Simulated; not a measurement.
**ZnSnO₃: a changed input and its effect**

System: ZnSnO₃ (R3c, 40 atoms in the cell).
Method of run A: DFT, revPBE, plane waves, PAW, no spin polarisation.

The structure derives from a Materials Project entry. Text and figures count atoms from 1; the logs count them from 0 in places.

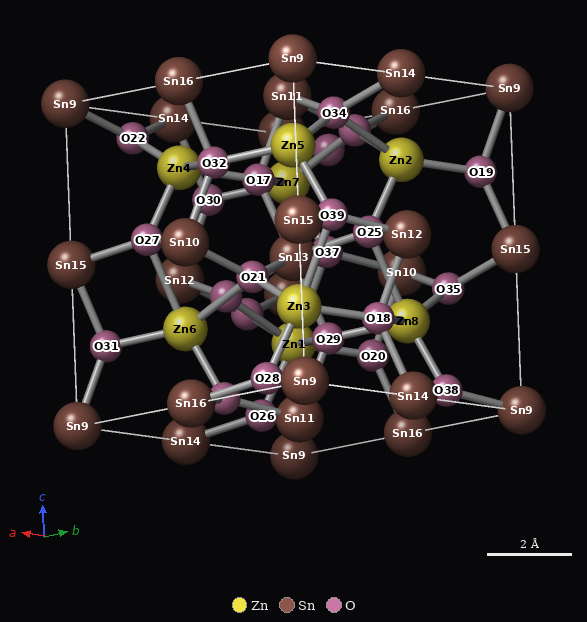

The structure as given in the input (ball-and-stick view of the cell of the calculation, seen at an oblique angle; atoms are numbered from 1 in the order of the input). An atom can appear more than once, as a periodic image. Near neighbours in the periodic cell (some may lie outside the picture): Zn has 6 O at 2.02 to 2.36 Å; Sn has 6 O at 2.07 to 2.13 Å; O has 2 Sn at 2.07 to 2.13 Å and 2 Zn at 2.02 to 2.36 Å.

**The input, run A**
```yaml
crystal:
  lattice:
    - [0.0, 6.168742315, 4.7366376234]
    - [-5.3422875542, -3.0843711575, 4.7366376234]
    - [5.3422875542, -3.0843711575, 4.7366376234]
  atoms:
    - { symbol: Zn, position: [0.2833957693, 0.2833957693, 0.2833957693] }
    - { symbol: Zn, position: [0.2833957693, 0.7833957693, 0.7833957693] }
    - { symbol: Zn, position: [0.7833957693, 0.7833957693, 0.2833957693] }
    - { symbol: Zn, position: [0.7833957693, 0.2833957693, 0.7833957693] }
    - { symbol: Zn, position: [0.7833957693, 0.7833957693, 0.7833957693] }
    - { symbol: Zn, position: [0.7833957693, 0.2833957693, 0.2833957693] }
    - { symbol: Zn, position: [0.2833957693, 0.2833957693, 0.7833957693] }
    - { symbol: Zn, position: [0.2833957693, 0.7833957693, 0.2833957693] }
    - { symbol: Sn, position: [0.0018587139, 0.0018587139, 0.0018587139] }
    - { symbol: Sn, position: [0.0018587139, 0.5018587139, 0.5018587139] }
    - { symbol: Sn, position: [0.5018587139, 0.5018587139, 0.0018587139] }
    - { symbol: Sn, position: [0.5018587139, 0.0018587139, 0.5018587139] }
    - { symbol: Sn, position: [0.5018587139, 0.5018587139, 0.5018587139] }
    - { symbol: Sn, position: [0.5018587139, 0.0018587139, 0.0018587139] }
    - { symbol: Sn, position: [0.0018587139, 0.0018587139, 0.5018587139] }
    - { symbol: Sn, position: [0.0018587139, 0.5018587139, 0.0018587139] }
    - { symbol: O, position: [0.5533397741, 0.4100215255, 0.7499832172] }
    - { symbol: O, position: [0.5533397741, 0.9100215255, 0.2499832172] }
    - { symbol: O, position: [0.0533397741, 0.9100215255, 0.7499832172] }
    - { symbol: O, position: [0.0533397741, 0.4100215255, 0.2499832172] }
    - { symbol: O, position: [0.7499832172, 0.5533397741, 0.4100215255] }
    - { symbol: O, position: [0.7499832172, 0.0533397741, 0.9100215255] }
    - { symbol: O, position: [0.2499832172, 0.0533397741, 0.4100215255] }
    - { symbol: O, position: [0.2499832172, 0.5533397741, 0.9100215255] }
    - { symbol: O, position: [0.4100215255, 0.7499832172, 0.5533397741] }
    - { symbol: O, position: [0.4100215255, 0.2499832172, 0.0533397741] }
    - { symbol: O, position: [0.9100215255, 0.2499832172, 0.5533397741] }
    - { symbol: O, position: [0.9100215255, 0.7499832172, 0.0533397741] }
    - { symbol: O, position: [0.4100215255, 0.5533397741, 0.2499832172] }
    - { symbol: O, position: [0.4100215255, 0.0533397741, 0.7499832172] }
    - { symbol: O, position: [0.9100215255, 0.0533397741, 0.2499832172] }
    - { symbol: O, position: [0.9100215255, 0.5533397741, 0.7499832172] }
    - { symbol: O, position: [0.5533397741, 0.2499832172, 0.4100215255] }
    - { symbol: O, position: [0.5533397741, 0.7499832172, 0.9100215255] }
    - { symbol: O, position: [0.0533397741, 0.7499832172, 0.4100215255] }
    - { symbol: O, position: [0.0533397741, 0.2499832172, 0.9100215255] }
    - { symbol: O, position: [0.2499832172, 0.4100215255, 0.5533397741] }
    - { symbol: O, position: [0.2499832172, 0.9100215255, 0.0533397741] }
    - { symbol: O, position: [0.7499832172, 0.9100215255, 0.5533397741] }
    - { symbol: O, position: [0.7499832172, 0.4100215255, 0.0533397741] }
basis:
  ecutwfc: 420
  xc_grid: 2
kpoints:
  mp_grid: { grid: [2, 2, 2], shift: [0.5, 0.5, 0.5] }
hamiltonian:
  xc: revpbe
scf:
  occupations: { method: gaussian, width: 0.01 }
  initial_density: { chi_scale: 0.1 }
output:
  forces: true
  eigenvalues: true
  stress: true
```

Command:
```bash
dft run input.yaml --threads 4 --pin off --max-ram 10240MiB --backend cpu --events-out ev --progress --plain --runs-dir out
```

Hardware: 4 threads of Intel Xeon (Sapphire Rapids), 32 GiB of memory available, shared host.

**Output, shortened to warnings, some set-up lines, iterations and results (run A)**
```
Basis set: ecut = 420 eV, 9093 PW (Γ), exchange–correlation on 108×108×108 points (8 copies of the dense FFT grid, shifted against one another)
Symmetry: 24 space group operations
k-points: 2 of 8 (time reversal used)
Initial density: superposition of atomic densities (chi_scale 0.1, normalization cell, long waves kept (reshape's long-wave potential 0.01 eV rms))
[...]
SCF iter   1: F=—  HF=-88481.797296 eV  |F-HF|=—  |Δ(HF+E_count)|=         —  Δρ=9.56e-2  dr2=2.58e1  ethr=3.10e-3  ⟨swp⟩=5.5  Hψ=1760  notcnv=0  defer=23
SCF iter   2: F=—  HF=-88475.562039 eV  |F-HF|=—  |Δ(HF+E_count)|=    6.24e0  Δρ=3.76e-2  dr2=4.70e0  ethr=3.10e-3  ⟨swp⟩=2.0  Hψ=722  notcnv=0  defer=72
SCF iter   3: F=—  HF=-88474.314225 eV  |F-HF|=—  |Δ(HF+E_count)|=    1.25e0  Δρ=2.11e-2  dr2=1.44e0  ethr=1.34e-3  ⟨swp⟩=2.0  Hψ=722  notcnv=0  defer=72
SCF iter   4: F=—  HF=-88474.002074 eV  |F-HF|=—  |Δ(HF+E_count)|=   3.12e-1  Δρ=5.53e-3  dr2=8.42e-2  ethr=4.10e-4  ⟨swp⟩=2.0  Hψ=592  notcnv=0  defer=72
SCF iter   5: F=—  HF=-88474.074115 eV  |F-HF|=—  |Δ(HF+E_count)|=   7.20e-2  Δρ=1.12e-3  dr2=4.13e-3  ethr=2.39e-5  ⟨swp⟩=3.0  Hψ=707  notcnv=0  defer=48
SCF iter   6: F=—  HF=-88474.078296 eV  |F-HF|=—  |Δ(HF+E_count)|=   4.18e-3  Δρ=4.15e-4  dr2=7.08e-4  ethr=1.17e-6  ⟨swp⟩=2.0  Hψ=640  notcnv=0  defer=48
SCF iter   7: F=—  HF=-88474.079629 eV  |F-HF|=—  |Δ(HF+E_count)|=   1.33e-3  Δρ=1.20e-4  dr2=6.32e-5  ethr=2.01e-7  ⟨swp⟩=2.0  Hψ=634  notcnv=0  defer=48
SCF iter   8: F=—  HF=-88474.079904 eV  |F-HF|=—  |Δ(HF+E_count)|=   2.75e-4  Δρ=3.20e-5  dr2=5.50e-6  ethr=1.80e-8  ⟨swp⟩=2.0  Hψ=712  notcnv=0  defer=48
SCF iter   9: F=—  HF=-88474.079908 eV  |F-HF|=—  |Δ(HF+E_count)|=   4.13e-6  Δρ=9.03e-6  dr2=4.70e-7  ethr=1.56e-9  ⟨swp⟩=2.0  Hψ=710  notcnv=0  defer=48
SCF iter  10: F=-88474.079909 eV  HF=-88474.079909 eV  |F-HF|=3.95e-8  |Δ(HF+E_count)|=   7.28e-7  Δρ=2.34e-6  dr2=2.50e-8  ethr=2.84e-11  ⟨swp⟩=13.0  Hψ=2040  notcnv=0
SCF 1 converged in 10 iterations: F = -88474.079909 eV  dr2 = 2.50e-8
SCF converged after 10 iterations
Free energy (F): -88474.079909 eV
Harris-Foulkes:  -88474.079909 eV  (|F-HF|=3.95e-8)
Internal energy: -88474.079909 eV  (E = F + TS)
E sigma→0 (E₀):  -88474.079909 eV
Fermi energy:    9.951628 eV
--- Per-component energies (eV) ---
  E_band       = -36.413011
  E_kinetic    = 6760.167517
  E_local      = -26218.444447  (includes V_loc(G=0)·N_el)
  E_nonlocal   = 5867.815706
  E_hartree    = 12019.145140
  E_xc         = -5904.310274
  E_vxc        = -3401.640475  (∫ρ·V_xc dr)
  E_paw        = -51745.615250  (= ΣΔE_a)
  E_vpaw       = -7082.661426  (= ΣTr[D̂ρ^β])
  E_aug_tail   = 0.054834  (compensation charges beyond the density's cutoff)
  E_ewald      = -29252.218679
  E_core_change = -0.674456  (= ΣΔE_core)
  E_smearing   = -0.000000  (= −TS)
  E_closure    = 0.000000  (closes the sum)
  Σ components = -88474.079909   (vs F -88474.079909, Δ=0.00e0)
--- Forces (eV/Å), atoms counted from 1 ---
  atom   1  Zn     0.00000000    -0.00000000     0.01377636
  atom   2  Zn     0.00000000    -0.00000000     0.01377636
  atom   3  Zn     0.00000000    -0.00000000     0.01377636
  atom   4  Zn    -0.00000000    -0.00000000     0.01377636
  atom   5  Zn    -0.00000000    -0.00000000     0.01377636
  atom   6  Zn    -0.00000000    -0.00000000     0.01377636
  atom   7  Zn    -0.00000000    -0.00000000     0.01377636
  atom   8  Zn    -0.00000000    -0.00000000     0.01377636
  atom   9  Sn    -0.00000000    -0.00000000     0.01372998
  atom  10  Sn    -0.00000000    -0.00000000     0.01372998
  atom  11  Sn    -0.00000000    -0.00000000     0.01372998
  atom  12  Sn    -0.00000000     0.00000000     0.01372998
  atom  13  Sn     0.00000000    -0.00000000     0.01372998
  atom  14  Sn     0.00000000     0.00000000     0.01372998
  atom  15  Sn     0.00000000    -0.00000000     0.01372998
  atom  16  Sn     0.00000000    -0.00000000     0.01372998
  atom  17  O     -0.02875809    -0.00979677    -0.00916926
  atom  18  O     -0.02875809    -0.00979677    -0.00916926
  atom  19  O     -0.02875809    -0.00979677    -0.00916926
  atom  20  O     -0.02875809    -0.00979677    -0.00916926
  atom  21  O      0.02286329    -0.02000685    -0.00916926
  atom  22  O      0.02286329    -0.02000685    -0.00916926
  atom  23  O      0.02286329    -0.02000685    -0.00916926
  atom  24  O      0.02286329    -0.02000685    -0.00916926
  atom  25  O      0.00589479     0.02980362    -0.00916926
  atom  26  O      0.00589479     0.02980362    -0.00916926
  atom  27  O      0.00589479     0.02980362    -0.00916926
  atom  28  O      0.00589479     0.02980362    -0.00916926
  atom  29  O     -0.00589479     0.02980362    -0.00916926
  atom  30  O     -0.00589479     0.02980362    -0.00916926
[...]
```

The input of run B differs as follows (lines with − go, lines with + come):
```diff
-  xc: revpbe
+  xc: pbe
-  initial_density: { chi_scale: 0.1 }
+  write_density: true
+  write_potential: true
+  elf: true
+  volumetric_format: npy
```

Predict how the results change.

The total energies belong to different methods, so their difference says nothing on which is more stable or more accurate. The gap on the mesh goes from 2.53 to 2.49 eV. The pressure goes from 3.18 to −0.01 GPa. The largest force goes from 0.032 to 0.003 eV/Å. The functional changes from revPBE to PBE. Along LDA, PBEsol, PBE and RPBE the binding weakens and the preferred volume grows, so the same cell is under more pressure with the later ones. The SCF takes 7 iterations against 10. The two runs start from different initial densities, which also moves the count.

**Output, shortened to warnings, some set-up lines, iterations and results (run B)**
```
Basis set: ecut = 420 eV, 9093 PW (Γ), exchange–correlation on 108×108×108 points (8 copies of the dense FFT grid, shifted against one another)
Symmetry: 24 space group operations
k-points: 2 of 8 (time reversal used)
Initial density: superposition of atomic densities (neutral atoms: chi_scale 0, normalization atom), corrected by the library's trained network
[...]
SCF iter   1: F=—  HF=-88364.932904 eV  |F-HF|=—  |Δ(HF+E_count)|=         —  Δρ=1.57e-3  dr2=7.14e-3  ethr=1.77e-3  ⟨swp⟩=5.5  Hψ=1688  notcnv=0  defer=32
SCF iter   2: F=—  HF=-88364.941405 eV  |F-HF|=—  |Δ(HF+E_count)|=   8.50e-3  Δρ=7.16e-4  dr2=1.50e-3  ethr=2.03e-6  ⟨swp⟩=2.0  Hψ=858  notcnv=0  defer=72
SCF iter   3: F=—  HF=-88364.942552 eV  |F-HF|=—  |Δ(HF+E_count)|=   1.15e-3  Δρ=2.98e-4  dr2=3.91e-4  ethr=4.25e-7  ⟨swp⟩=2.0  Hψ=551  notcnv=0  defer=72
SCF iter   4: F=—  HF=-88364.942758 eV  |F-HF|=—  |Δ(HF+E_count)|=   2.06e-4  Δρ=1.13e-4  dr2=2.59e-5  ethr=1.11e-7  ⟨swp⟩=2.0  Hψ=584  notcnv=0  defer=72
SCF iter   5: F=—  HF=-88364.942885 eV  |F-HF|=—  |Δ(HF+E_count)|=   1.27e-4  Δρ=3.48e-5  dr2=4.39e-6  ethr=7.35e-9  ⟨swp⟩=2.0  Hψ=583  notcnv=0  defer=72
SCF iter   6: F=—  HF=-88364.942887 eV  |F-HF|=—  |Δ(HF+E_count)|=   1.35e-6  Δρ=1.22e-5  dr2=6.32e-7  ethr=1.25e-9  ⟨swp⟩=2.0  Hψ=569  notcnv=0  defer=72
SCF iter   7: F=-88364.942887 eV  HF=-88364.942887 eV  |F-HF|=1.66e-8  |Δ(HF+E_count)|=   4.11e-7  Δρ=2.61e-6  dr2=2.85e-8  ethr=2.84e-11  ⟨swp⟩=15.5  Hψ=3361  notcnv=0
SCF 1 converged in 7 iterations: F = -88364.942887 eV  dr2 = 2.85e-8
SCF converged after 7 iterations
Free energy (F): -88364.942887 eV
Harris-Foulkes:  -88364.942887 eV  (|F-HF|=1.66e-8)
Internal energy: -88364.942887 eV  (E = F + TS)
E sigma→0 (E₀):  -88364.942887 eV
Fermi energy:    9.811881 eV
--- Per-component energies (eV) ---
  E_band       = -73.225133
  E_kinetic    = 6753.950888
  E_local      = -26216.966738  (includes V_loc(G=0)·N_el)
  E_nonlocal   = 5884.688349
  E_hartree    = 12000.020172
  E_xc         = -5891.943358
  E_vxc        = -3405.109845  (∫ρ·V_xc dr)
  E_paw        = -51642.528748  (= ΣΔE_a)
  E_vpaw       = -7089.872286  (= ΣTr[D̂ρ^β])
  E_aug_tail   = 0.055228  (compensation charges beyond the density's cutoff)
  E_ewald      = -29252.218679
  E_smearing   = -0.000000  (= −TS)
  E_closure    = 0.000000  (closes the sum)
  Σ components = -88364.942887   (vs F -88364.942887, Δ=0.00e0)
--- Forces (eV/Å), atoms counted from 1 ---
  atom   1  Zn     0.00000000    -0.00000000    -0.00069744
  atom   2  Zn     0.00000000    -0.00000000    -0.00069744
  atom   3  Zn     0.00000000     0.00000000    -0.00069744
  atom   4  Zn     0.00000000     0.00000000    -0.00069744
  atom   5  Zn    -0.00000000    -0.00000000    -0.00069744
  atom   6  Zn    -0.00000000    -0.00000000    -0.00069744
  atom   7  Zn    -0.00000000    -0.00000000    -0.00069744
  atom   8  Zn    -0.00000000    -0.00000000    -0.00069744
  atom   9  Sn    -0.00000000    -0.00000000     0.00198807
  atom  10  Sn    -0.00000000     0.00000000     0.00198807
  atom  11  Sn    -0.00000000     0.00000000     0.00198807
  atom  12  Sn    -0.00000000    -0.00000000     0.00198807
  atom  13  Sn     0.00000000    -0.00000000     0.00198807
  atom  14  Sn     0.00000000     0.00000000     0.00198807
  atom  15  Sn     0.00000000     0.00000000     0.00198807
  atom  16  Sn     0.00000000    -0.00000000     0.00198807
  atom  17  O     -0.00255904     0.00145679    -0.00044104
  atom  18  O     -0.00255904     0.00145679    -0.00044104
  atom  19  O     -0.00255904     0.00145679    -0.00044104
  atom  20  O     -0.00255904     0.00145679    -0.00044104
  atom  21  O      0.00001790    -0.00294459    -0.00044104
  atom  22  O      0.00001790    -0.00294459    -0.00044104
  atom  23  O      0.00001790    -0.00294459    -0.00044104
  atom  24  O      0.00001790    -0.00294459    -0.00044104
  atom  25  O      0.00254114     0.00148780    -0.00044104
  atom  26  O      0.00254114     0.00148780    -0.00044104
  atom  27  O      0.00254114     0.00148780    -0.00044104
  atom  28  O      0.00254114     0.00148780    -0.00044104
  atom  29  O     -0.00254114     0.00148780    -0.00044104
  atom  30  O     -0.00254114     0.00148780    -0.00044104
[...]
```

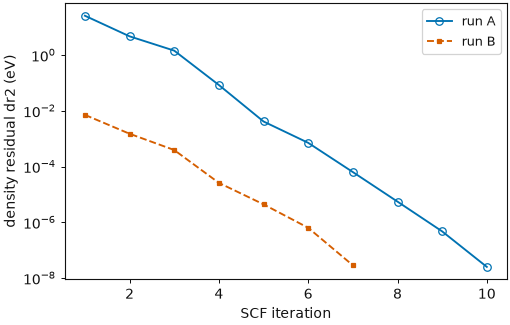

Convergence of the two runs: density residual dr2 against the SCF iteration. Run A takes 10 iterations in all, and run B takes 7.

**The two runs side by side**

| quantity | run A | run B |
| --- | --- | --- |
| outcome | converged | converged |
| free energy per atom (eV) | −2211.8520 | −2209.1236 |
| gap on the mesh (eV) | 2.53 | 2.49 |
| pressure (GPa) | 3.18 | −0.01 |
| largest force (eV/Å) | 0.032 | 0.003 |
| SCF iterations | 10 | 7 |
| irreducible k-points | 2 | 2 |
| plane waves at Γ | 9093 | 9093 |
| wall time (shared host) | 5.5 s | 6.2 s |
